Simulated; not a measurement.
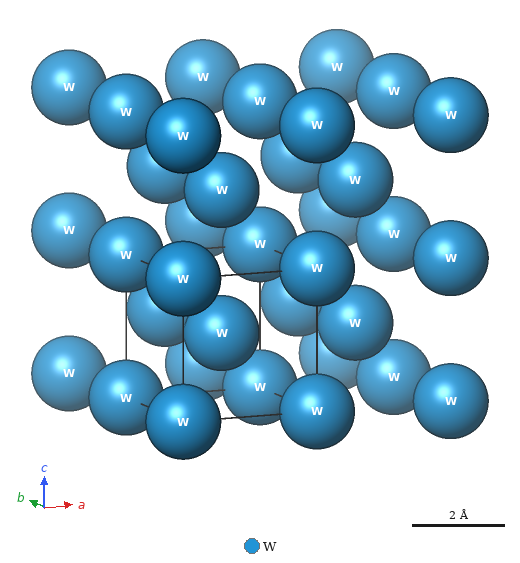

This is a symmetric starting cell of W. Style: spheres-only. Shown: the conventional cell (2 times the calculation's cell), repeated 2 × 2 × 2 with one cell outlined, slightly off an axis. Lengths and directions refer to the drawn axes.

The calculation used an electronic-structure code, DFT PBEsol, scalar-relativistic, plane waves, PAW. Settings: plane-wave cutoff 420 eV; k-point mesh 18 × 18 × 18; occupations gaussian; smearing width 0.1 eV; no spin polarisation.

Now this is done to it. All lengths are scaled by −2.2 % (volume −6.5 %), the atoms keeping their fractional coordinates. No relaxation follows. The starting cell wasn't computed here and needn't be at equilibrium, so pressure and forces aren't due to the change alone.

**Predict the response.**

Near-neighbour distances before and after: W–W 2.767 → 2.705 Å. The space group stays Im-3m (No. 229). The pressure is 10.1 GPa (not all of it need come from the change, since the unchanged cell can be under pressure at this level too). All forces vanish by symmetry.

Drawn alike, the variant:

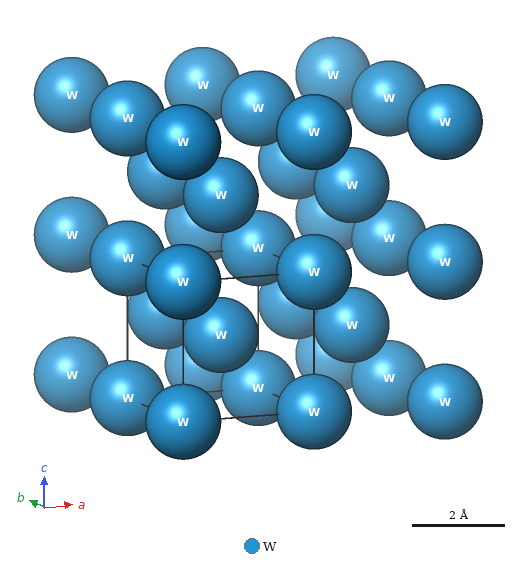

Timing: the PBEsol single point behind this took 4.5 s on one thread (processor not recorded). Launch command: `dft run input.yaml --threads 1 --pin off --max-ram 1331MiB --backend cpu --events-out ev --progress --plain --runs-dir out`. The program was a development build.
